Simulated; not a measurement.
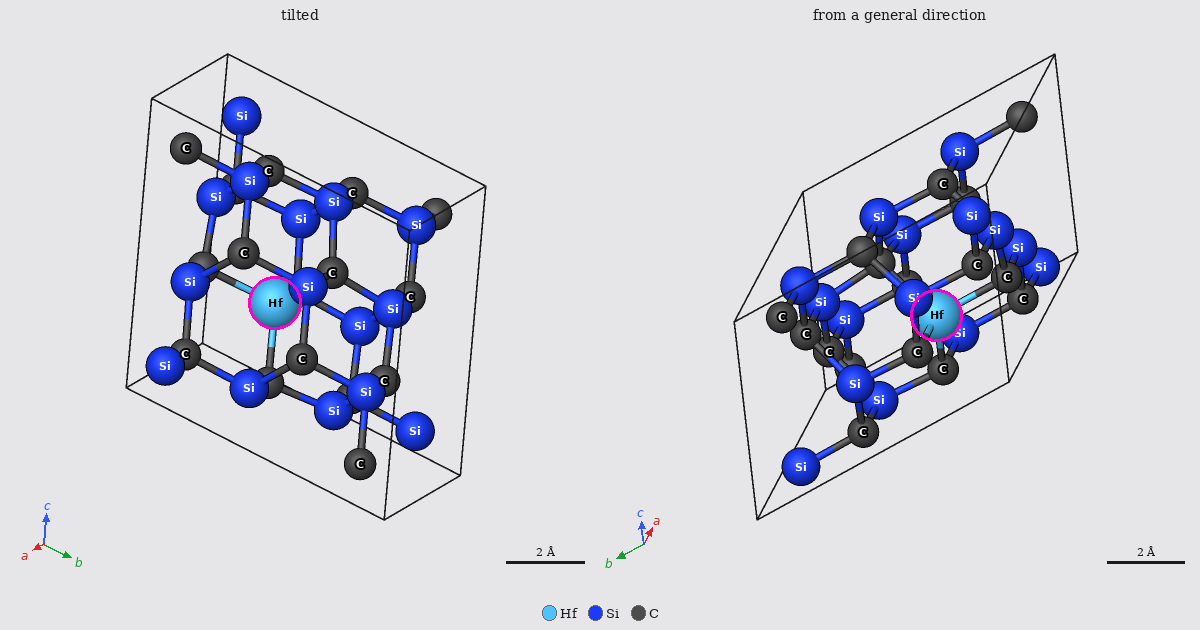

The crystal in a ball-and-stick representation, seen slightly off an axis and from a general direction. The edges of the supercell are marked. The host is SiC, in a cell of 32 sites, and the cell carries a charge of +1. A ring marks the defect's site.

> Where does the cell differ from the host, and how?

Hafnium on a silicon site (a substitutional impurity). It is bonded to four C in a tetrahedral arrangement at about 2.1 Å.

Calculation details: DFT PBE, scalar-relativistic, plane waves, PAW; plane waves up to 420 eV, the zone sampled with 2×2×2 points, Gaussian smearing of 0.01 eV, collinear spins.

> Does the calculation give a net moment?

Yes, a net moment of 1.0 μB per cell in this solution.

The atoms were relaxed in the host's cell with DFT PBE, scalar-relativistic, plane waves, PAW.

The PBE relaxation behind this (32 atoms in its input) took 66 s (wall time) on 4 threads of Intel Xeon 6975P-C (Granite Rapids), with a peak memory of 1.2 GiB. The machine was shared, so the time is rough. The program was a development build.
